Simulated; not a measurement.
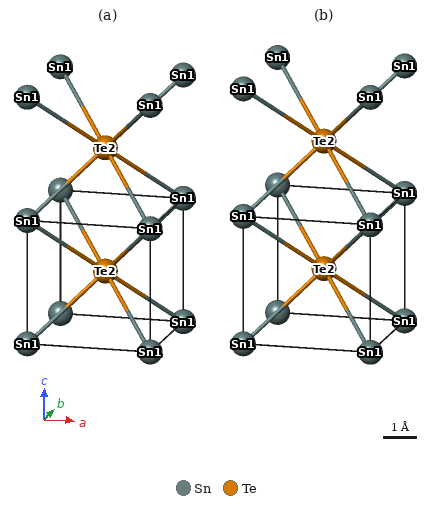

Left: a symmetric starting cell of SnTe. Right: the same structure after one change, at the same scale. The picture is a ball-and-stick view of the cell of the calculation, repeated 1 × 1 × 2 with one cell outlined, seen slightly off an axis.

Computed with an electronic-structure code, DFT PBE, scalar-relativistic, plane waves, PAW. Settings: plane-wave cutoff 420 eV; k-point mesh 12 × 12 × 12; occupations gaussian; smearing width 0.1 eV; no spin polarisation.

Question: What was changed?

Answer: All lengths are scaled by +3.4 % (volume +10.5 %), the atoms keeping their fractional coordinates. No relaxation follows. The starting cell wasn't computed here and needn't be at equilibrium, so the pressure needn't be due to the change alone.

Question: What does the change do?

Answer: The pressure is −3.6 GPa (not all of it need come from the change, since the unchanged cell can be under pressure at this level too). All forces vanish by symmetry. Near-neighbour distances before and after: Sn–Te 3.382 → 3.496 Å. The space group stays Pm-3m (No. 221).

The PBE single point behind this (2 atoms in its input) needed 10 s (wall time) on one thread (processor not recorded). Launch command: `dft run input.yaml --threads 1 --pin off --max-ram 1331MiB --backend cpu --events-out ev --progress --plain --runs-dir out`. The program was a development build.
